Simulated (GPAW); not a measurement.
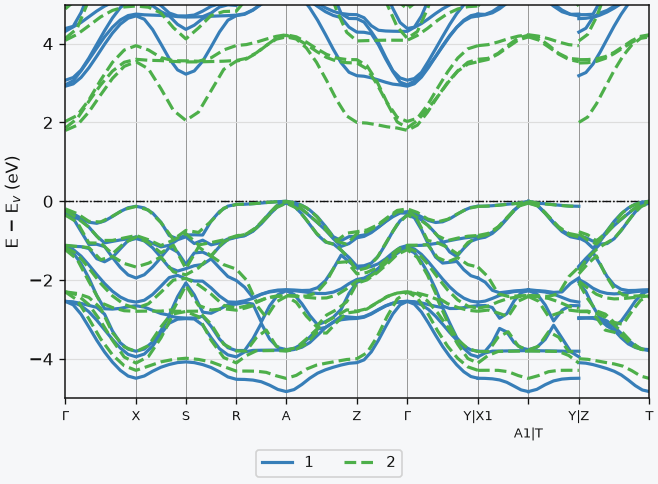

Band structures of BaTiO$_{3}$, space group Amm2, 5 atoms in the primitive cell (a = 3.99 Å, b = 4.02 Å, c = 4.02 Å, α = 89.83°, β = 90.00°, γ = 90.00°), by two methods on the same cell. Each is counted from its own valence-band top.

Which curve is which? The methods: LDA, PBE+U (7 eV).

1 is PBE+U (7 eV); 2 is LDA. PBE+U (7 eV) gives a gap of 2.92 eV along the path and LDA gives a gap of 1.80 eV along the path.

Settings. PBE+U (7 eV): Ti d U = 7 eV, GPAW PAW data sets (gpaw-data 1.2.1), no spin polarisation, no spin-orbit coupling, 4×4×4 k mesh, 800 eV cutoff, Fermi-Dirac smearing of 0.05 eV (GPAW 26.7.0). LDA: the program's PAW data sets (release 1.2.1) made for this functional, no spin polarisation, no spin-orbit coupling, 5×5×5 k mesh, 800 eV cutoff, Fermi-Dirac smearing of 0.05 eV (GPAW 26.7.0).

In reduced coordinates of the cell that was run, X is (0, 0.499, −0.499), S is (0, 0, −0.5), R is (−0.5, 0, −0.5), A is (−0.5, 0.499, −0.499), Z is (−0.5, 0, 0), Y is (0, −0.5, −0.5), X1 is (0, −0.499, −0.501), A1 is (−0.5, −0.499, −0.501) and T is (−0.5, −0.5, −0.5). The cell is at −7 GPa in LDA and 7 GPa in PBE+U (7 eV). LDA, GGA and most meta-GGA functionals understate gaps. PBE+U (7 eV): the k mesh is coarse.

Wall times with 5 atoms in the input: PBE+U band structure, 2.6 min on one thread of Arm Neoverse V2; LDA band structure, 2.8 min on one thread of Intel Xeon Platinum 8375C (Ice Lake). This isn't a like-for-like benchmark. The hosts were shared with other jobs, which can slow a run.
